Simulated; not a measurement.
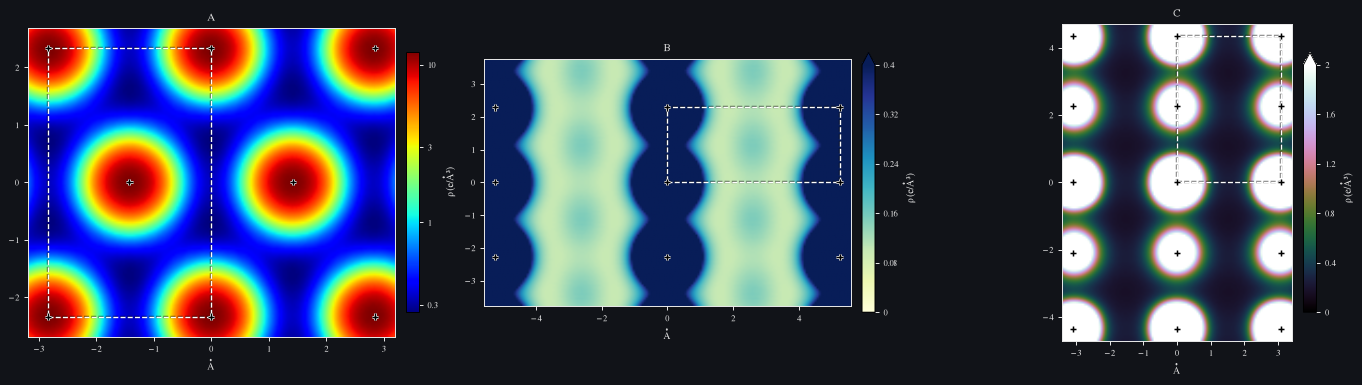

The valence charge density (pseudo) of 3 systems, each on a plane through atoms (crosses mark nuclei in the plane).

These are results of DFT PBEsol, scalar-relativistic, plane waves, PAW, not measurements.

System 1: Ag, the (010) plane of the conventional cell. Space group R-3m; a cell that goes back to a database of computed crystals (as listed there, or changed since), not necessarily the ambient phase; computed pressure about 19 GPa in this cell; computed without spin polarisation.

```
CELL_PARAMETERS angstrom
3.71176 0.00000 -3.71176
-3.71176 3.71176 0.00000
1.31768 1.31768 1.31768
ATOMIC_POSITIONS crystal
Ag 0.00000 0.00000 0.00000
Ag 0.66667 0.33333 0.33333
Ag 0.33333 0.66667 0.66667
```

System 2: Pt, the (011̄) plane of the conventional cell. Space group I4/mmm.

System 3: TaN, the (100) plane of the conventional cell. Space group I4mm; changed on purpose from its base cell (all Ta atoms moved +0.087 Å, as atom 1 along Cartesian [0 0 1]); not relaxed (largest force 0.8 eV/Å); computed pressure about 6 GPa in this cell.

```yaml
crystal:
  lattice:
    - [2.17900, 2.17900, 0.00000]
    - [2.17900, -2.17900, 0.00000]
    - [0.00000, 0.00000, -4.35800]
  atoms:
    - { symbol: Ta, position: [0.50000, 0.50000, 0.97992] }
    - { symbol: Ta, position: [0.00000, 0.00000, 0.47992] }
    - { symbol: N, position: [0.50000, 0.50000, 0.50000] }
    - { symbol: N, position: [0.00000, 0.00000, 0.00000] }
```

### Match each panel to its system.

Panel A is system 2, Pt: the plane holds Pt. Pt–Pt (2.74 Å): ρ at the midpoint is about 0.4 e/Å³. Panel B is system 1, Ag: the plane holds Ag. Ag–Ag (2.28 Å): ρ is about 0.68 e/Å³ halfway. Panel C is system 3, TaN: the plane holds Ta and N. Ta–N (2.09 Å): the density is about 0.71 e/Å³ at the midpoint.

Run times: 3 timed runs behind this (PBEsol single point) needed 13 to 38 s of wall time each, on one thread of Arm Neoverse V2 or Intel Xeon at 2.7 GHz. Launch command: `dft run input.yaml --threads 1 --pin off --max-ram 2560MiB --backend cpu --events-out ev --progress --plain --runs-dir out`. The hosts were shared with other jobs. The program was a development build.
